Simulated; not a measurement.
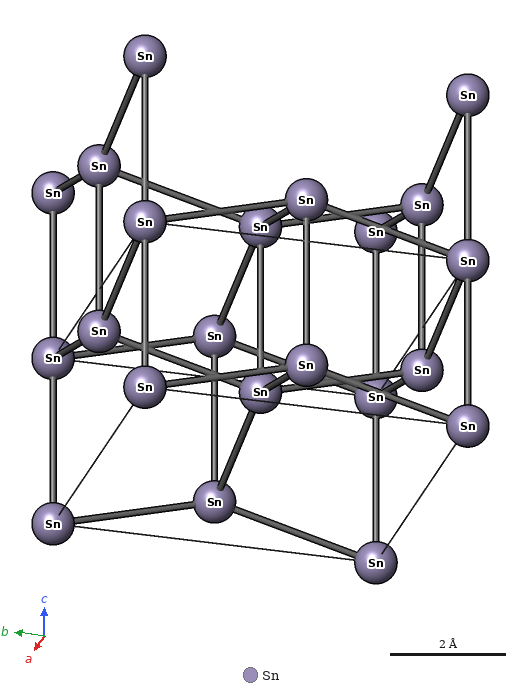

The starting point is a symmetric starting cell of Sn. A ball-and-stick model of the conventional cell (2 times the calculation's cell), repeated 1 × 1 × 2 with one cell outlined, seen from a free direction. Lengths and directions refer to the drawn axes.

Method: DFT PBE, scalar-relativistic, plane waves, PAW. Settings: plane-wave cutoff 420 eV; k-point mesh 14 × 14 × 14; occupations gaussian; smearing width 0.1 eV; no spin polarisation.

The variant: The cell is strained by −1.5 % along c and none across it (volume −1.6 %), the atoms keeping their fractional coordinates. No relaxation follows. The starting cell wasn't computed here and needn't be at equilibrium, so the pressure needn't be due to the change alone.

What does the calculation give for the changed structure?

Answer. The pressure is 2.3 GPa (not all of it need come from the change, since the unchanged cell can be under pressure at this level too). The principal stresses (compression positive) are 2.7 GPa along c and 2.0 GPa across it. All forces vanish by symmetry. Near-neighbour distances before and after: Sn–Sn 3.199 → 3.150 Å. The space group stays I4_1/amd (No. 141).

Drawn alike, the variant:

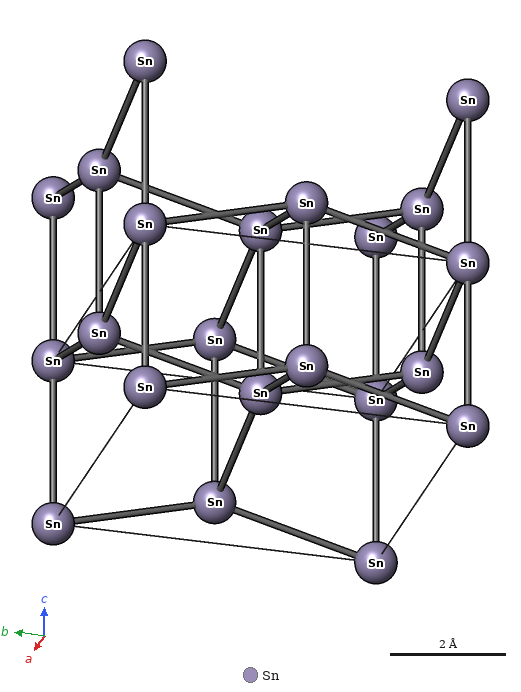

Time and hardware: the PBE single point behind this (2 atoms in its input) took 24 s (wall time) on one thread (processor not recorded). The command was `dft run input.yaml --threads 1 --pin off --max-ram 1331MiB --backend cpu --events-out ev --progress --plain --runs-dir out`. The program was a development build.
